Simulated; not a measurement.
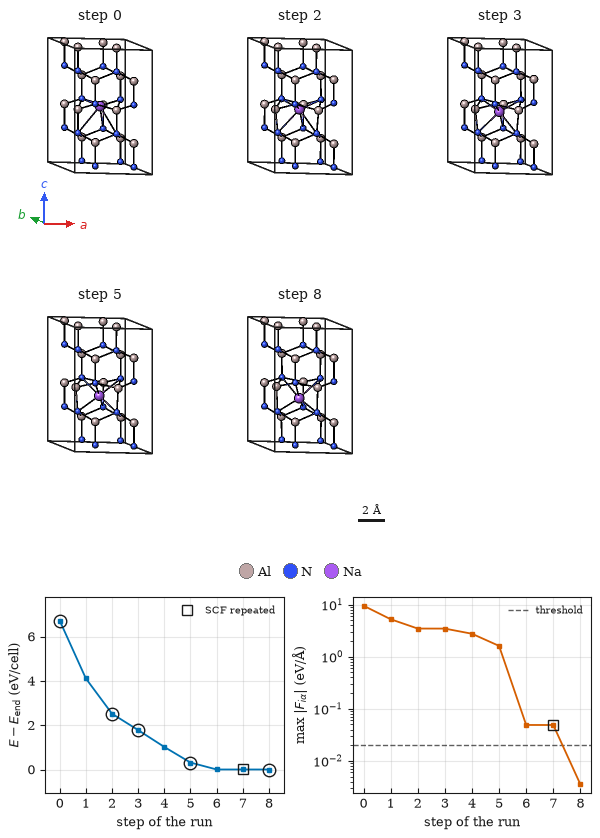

Frames of a relaxation of a defect cell of composition NaAl₁₆N₁₆ (cell charge +1), marked on the history of the run. A ball-and-stick model of the cell of the calculation (origin shifted), seen slightly off an axis.

Case: Na interstitial, charge +1, atoms relaxed.

Computed with DFT PBE, scalar-relativistic, plane waves, PAW. Settings: plane-wave cutoff 420 eV; k-point mesh 2 × 2 × 2; occupations gaussian; smearing width 0.02 eV; no spin polarisation; atoms relaxed in a fixed cell; force threshold 0.02 eV/Å; at most 60 steps.

What happens along the run?

The Na atom moves most: 1.08 Å along −c. By element the largest moves are Na 1.08 Å, Al 0.19 Å, N 0.18 Å. The cell doesn't change. Among the contacts that change: Al–Na 3.293 → 2.491 Å, Al–Na 3.219 → 2.491 Å, N–Na 2.812 → 2.087 Å, Al–Na 3.194 → 2.491 Å. Bond angles that change, for instance: N–Na–N 120.0° → 82.9°, N–Na–N 68.1° → 99.6°, N–Na–N 113.5° → 82.9°. The energy falls by 6.719 eV per cell of the calculation in 7 accepted moves (8 points after the start). The largest force component goes from 9.5 to 0.0035 eV/Å. 1 step only repeated the SCF at the same geometry. From step 0 to 2: the Na atom moves most (0.28 Å), energy −4.202 eV per cell of the calculation. From step 2 to 3: the Na atom moves most (0.20 Å), energy −0.740 eV per cell of the calculation. From step 3 to 5: the Na atom moves most (0.40 Å), energy −1.464 eV per cell of the calculation. From step 5 to 8: the Na atom moves most (0.21 Å), energy −0.314 eV per cell of the calculation.

```tsv
step	E − E(0), meV/atom	largest force component, eV/Å	note
0	0.00	9.5314	
1	-79.09	5.2412	
2	-127.34	3.4672	
3	-149.75	3.4620	
4	-172.80	2.7567	
5	-194.11	1.6118	
6	-203.60	0.0489	
7	-203.60	0.0488	same geometry, SCF repeated
8	-203.62	0.0035
```

Limits of the set-up: the periodic images lie only 6.3 Å apart, so the values are limited by the cell's size; the cell is charged, on a uniform background, and energies carry no finite-size correction.

Time and hardware: a run of the PBE relaxation behind this (33 atoms in its input) took 42 s (wall time) on 4 threads of Intel Xeon Platinum 8488C (Sapphire Rapids), with a peak memory of 1.2 GiB. The command was `dft run input.yaml --threads 4 --pin off --max-ram 8192MiB --backend cpu --events-out ev --progress --plain --runs-dir out`. The host was shared with other jobs. The program was a development build.
